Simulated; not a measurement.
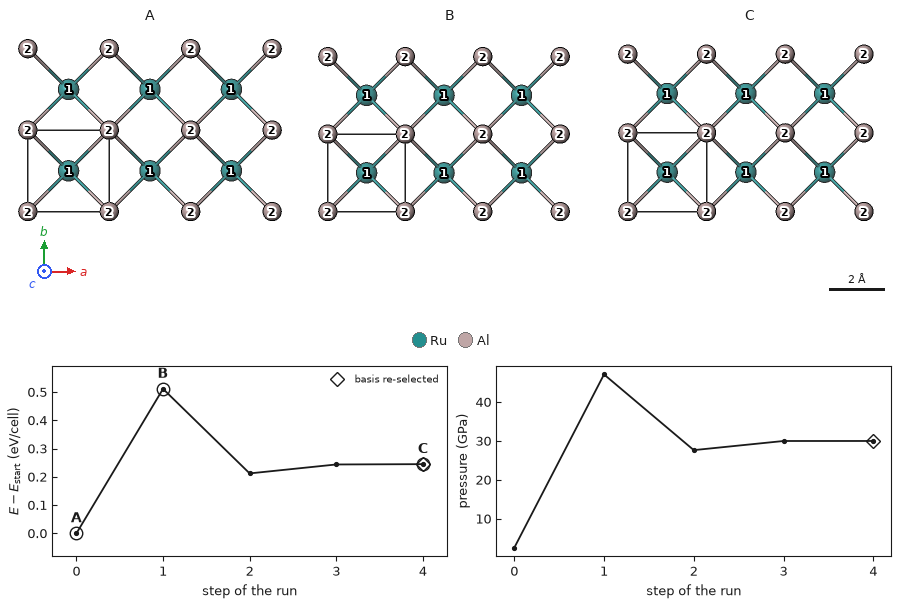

Frames of a relaxation of crystalline AlRu (set up in Pm-3m), marked on the history of the run. The picture is a ball-and-stick view of the cell of the calculation, repeated 3 × 2 × 1 with one cell outlined, seen along the c axis.

The run lets cell and atoms move.

Theory: Kohn-Sham DFT of a periodic cell, PBE, built-in PAW.

Input file:
```yaml
crystal:
  lattice:
    - [2.9916, 0.0, 0.0]
    - [0.0, 2.9916, 0.0]
    - [0.0, 0.0, 2.9916]
  atoms:
    - { symbol: Ru, position: [0.5, 0.5, 0.5] }
    - { symbol: Al, position: [0.0, 0.0, 0.0] }
hamiltonian:
  xc: pbe
  pseudopotentials: { kind: paw }
kpoints:
  mp_grid: { grid: [9, 9, 9] }
scf:
  occupations: { method: fermi_dirac, width: 0.05 }
output:
  forces: true
  stress: true
  eigenvalues: true
relax:
  f_tol: 0.01
  max_steps: 40
  cell: { stress_tol: 0.05, p_target: 30.0 }
```

Command:
```bash
dft run input.yaml --threads 2 --pin off --max-ram 5632MiB --backend cpu --events-out ev --progress --plain --runs-dir out
```

Question: Describe the path.

Answer: After 3 accepted moves (4 points after the start) the energy has risen by 0.245 eV per cell of the calculation. With the target pressure of 30 GPa, the enthalpy E + pV changes by −0.243 eV per cell of the calculation. All forces vanish by symmetry, so only the cell relaxes. The pressure goes from 2.54 to 29.99 GPa. At 1 point the geometry stayed and the basis and grid were re-selected for the new cell (energy shift of 1.2 meV per cell of the calculation at most each time). No atom moves by more than 0.005 Å relative to the cell. Cell: a = b = c 2.992 → 2.891 Å (−3.4 %). Volume −9.7 %. Near-neighbour distances that change, for instance: Ru1–Ru1 2.992 → 2.891 Å, Ru1–Al2 2.591 → 2.504 Å. The space group stays Pm-3m (No. 221). Cost: 2.4 s on 2 threads of Arm Neoverse V2 (shared host), peak memory 0.28 GiB. Energy changes below include the shifts from bases selected anew. From step 0 to 1: volume −13.9 %, energy +0.511 eV per cell of the calculation. From step 1 to 4: volume +4.9 %, energy −0.266 eV per cell of the calculation.

| step | E − E(0), meV/atom | pressure, GPa | volume, Å³/atom | note |
| --- | --- | --- | --- | --- |
| 0 | 0.00 | 2.54 | 13.387 |  |
| 1 | 255.73 | 47.10 | 11.523 |  |
| 2 | 106.10 | 27.64 | 12.173 |  |
| 3 | 121.91 | 29.99 | 12.085 |  |
| 4 | 122.49 | 29.99 | 12.085 | same geometry, new basis |
